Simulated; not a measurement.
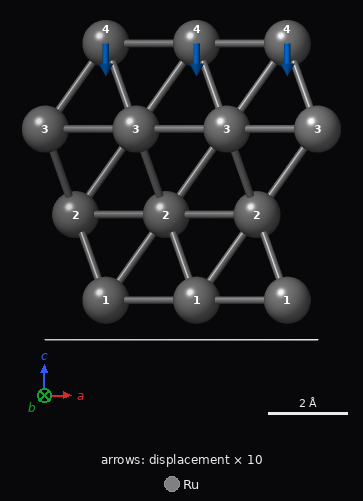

This is a constrained relaxation of a slab of composition Ru (cut from the Fm-3m phase). The starting structure is drawn; blue arrows show the displacements, magnified 10 times.

Style: ball-and-stick. Shown: the 3 × 2 repeat of the cell, outlined in the plane, without the vacuum, along the b axis.

Case: clean slab, lower half held. The slab is the (1 1 1) face of Ru. 2 atoms are held fixed.

Theory: DFT PBEsol, scalar-relativistic, plane waves, PAW. Set-up: plane-wave cutoff 420 eV; k-point mesh 12 × 12 × 1; occupations gaussian; smearing width 0.1 eV; no spin polarisation; dipole correction; atoms relaxed in a fixed cell; force threshold 0.03 eV/Å; at most 70 steps.

### What did the optimiser do to the structure, and how much energy did it gain?

The atom that moves furthest is Ru4 (0.084 Å along the normal (−c)). The lattice vectors keep their values. Some distances before and after: Ru3–Ru4 2.665 → 2.598 Å. The energy falls by 29.9 meV per cell of the calculation in 2 accepted moves (3 points after the start). Largest force component left free by the constraints: 0.7 eV/Å at the start, 0.026 eV/Å at the end. 1 step only repeated the SCF at the same geometry. The run took about 40 core-seconds on a shared host.
